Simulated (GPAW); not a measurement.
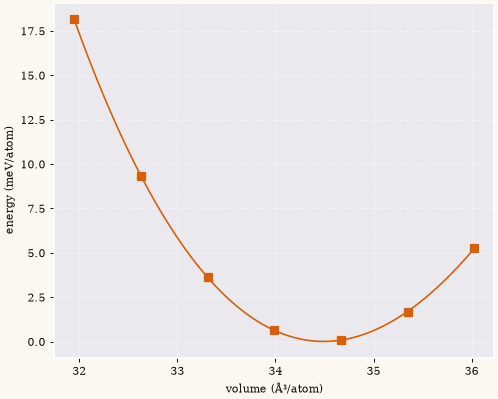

The picture above shows the energy against volume.

Computed with GPAW 26.7.0: PAW DFT in plane waves, on a grid or in atomic orbitals, no spin polarisation; energies at scaled volumes of the given cell, shape and fractions fixed, counted from the fit's minimum, third-order Birch-Murnaghan fit. Level: PBEsol.

For which of these solids was it computed?
A. Br, Cmce (No. 64)
B. AlCu₃, Pm-3m (No. 221)
C. Si, P6_3/mmc (No. 194)

A, Br: energy from 0.08 meV/atom to 18.17 meV/atom, V0 34.49 Å³/atom, B0 26.7 GPa. The others give: Si, energy from 0.02 meV/atom to 22.07 meV/atom, V0 20.09 Å³/atom, B0 93.7 GPa; AlCu₃, energy from 0.20 meV/atom to 27.63 meV/atom, V0 12.1 Å³/atom, B0 149 GPa.

For Br, limits of the calculation: the atomic fractions, and in a volume scan the shape, are frozen while scaling, which makes layered, chain and framework solids too stiff.

For Si, limits of the calculation: the atomic fractions, and in a volume scan the shape, are frozen while scaling, which makes layered, chain and framework solids too stiff.

Run times: 3 timed runs behind this (PBEsol equation of state; inputs of 4 atoms) took 2.5 to 7.4 min of wall time each, on 1 to 4 threads or MPI ranks of various Arm Neoverse and Intel Xeon processors. The hosts were shared with other jobs, which can slow a run.
